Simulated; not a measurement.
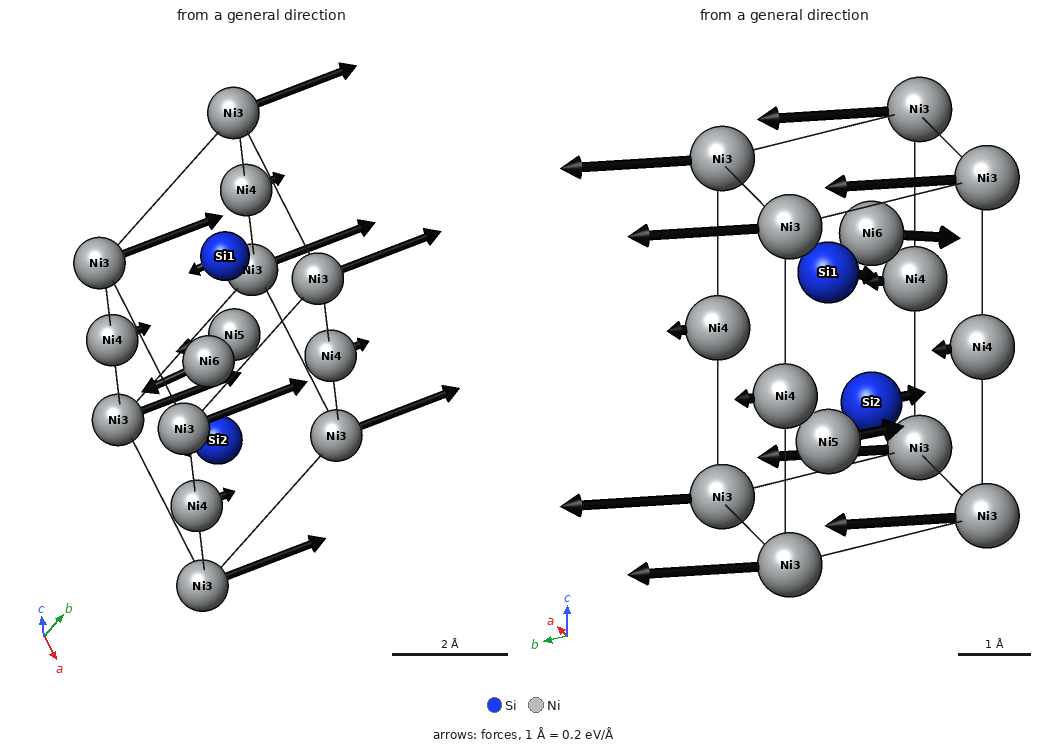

The image is a spheres-only drawing of a crystal, viewed from two general directions. The wireframe shows the simulation cell. The arrows are the computed forces on the atoms.

System: SiNi2. Run with DFT PBEsol, scalar-relativistic, plane waves, PAW and these settings: 420 eV cutoff, k-grid 12×12×10, Gaussian smearing of 0.15 eV, no spin polarisation (a spin-restricted run, not always the ground state).

Q: Are the atoms in equilibrium?

A: No. The atoms still feel forces of up to about 0.38 eV/Å, far above a usual threshold of 0.01 to 0.03 eV/Å.

Q: On which atom is the force largest?

A: Ni3, about 0.38 eV/Å.

The model was built from a structure as deposited in the Crystallography Open Database. The cell was then strained or its atoms displaced on purpose. An electronic-structure calculation with the program was run on it.

The PBEsol single point behind this (6 atoms in its input) needed 89 s (wall time) on one thread of Arm Neoverse V2, with a peak memory of 1 GiB. The host was shared, so the time is rough. The program was a development build.
